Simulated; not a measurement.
Here is a crystal structure:

```
CELL_PARAMETERS angstrom
4.21477 0.00000 0.00000
0.00000 3.51809 0.00000
-1.91531 0.00000 5.46218
ATOMIC_POSITIONS crystal
H 0.98345 0.18515 0.57796
H 0.01655 0.68515 0.42204
Lu 0.33264 0.22747 0.18811
Lu 0.66736 0.72747 0.81189
O 0.76737 0.22944 0.05328
O 0.23263 0.72944 0.94672
O 0.75034 0.23278 0.56076
O 0.24966 0.73278 0.43924
```

**Interpret the file: composition, symmetry and coordination.**

The structure is one of LuHO$_{2}$. It is primitive monoclinic, space group P2_1 (No. 4). It has 8 atoms to the cell (2 Lu, 2 H, 4 O). H is coordinated by one O at 0.97 Å. Every Lu atom has seven O at 2.19 to 2.39 Å as neighbours. O takes two kinds of site: 2a with four Lu at 2.19 to 2.25 Å; 2a with three Lu and one H in a distorted tetrahedral arrangement (2.29 to 2.39 Å to Lu, 0.97 Å to H). The bonds build a three-dimensional framework.

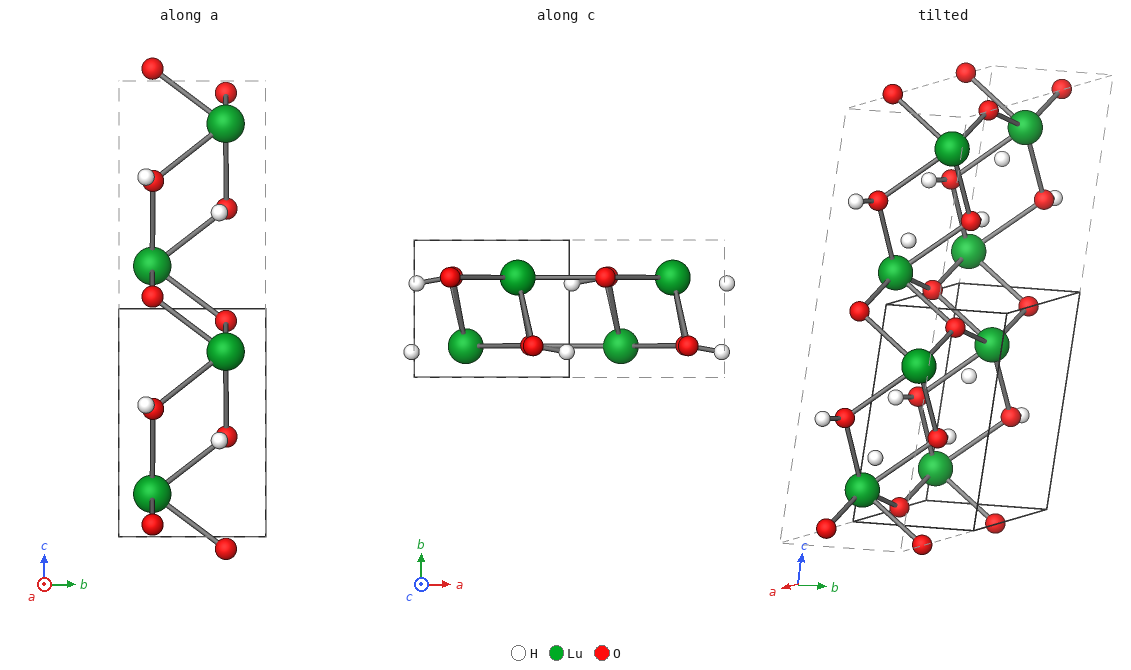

The figure gives a ball-and-stick picture of the atoms, viewed along the a axis, along the c axis and slightly off an axis. A block of 2×1×2 cells is shown, with one conventional unit cell in solid outline. Colours: lutetium green, hydrogen white, oxygen red.

Provenance: a structure based on an entry of the Materials Project. Earlier steps of the study may have refined or changed the cell and positions. It was run through an electronic-structure code as a DFT input.

At this level of theory the cell isn't at rest (compressed, at 7 GPa), so its distances can differ from those at equilibrium, the more so the softer the solid.

Cost: the PBE single point behind this (8 atoms in its input) took 2.6 s of wall time on 8 threads of Arm Neoverse V1, with a peak memory of 0.48 GiB. The command was `dft run input.yaml --threads 8 --pin off --max-ram 14336MiB --backend cpu --events-out ev --progress --plain --runs-dir out`. The host was shared with other jobs. The program was a development build.
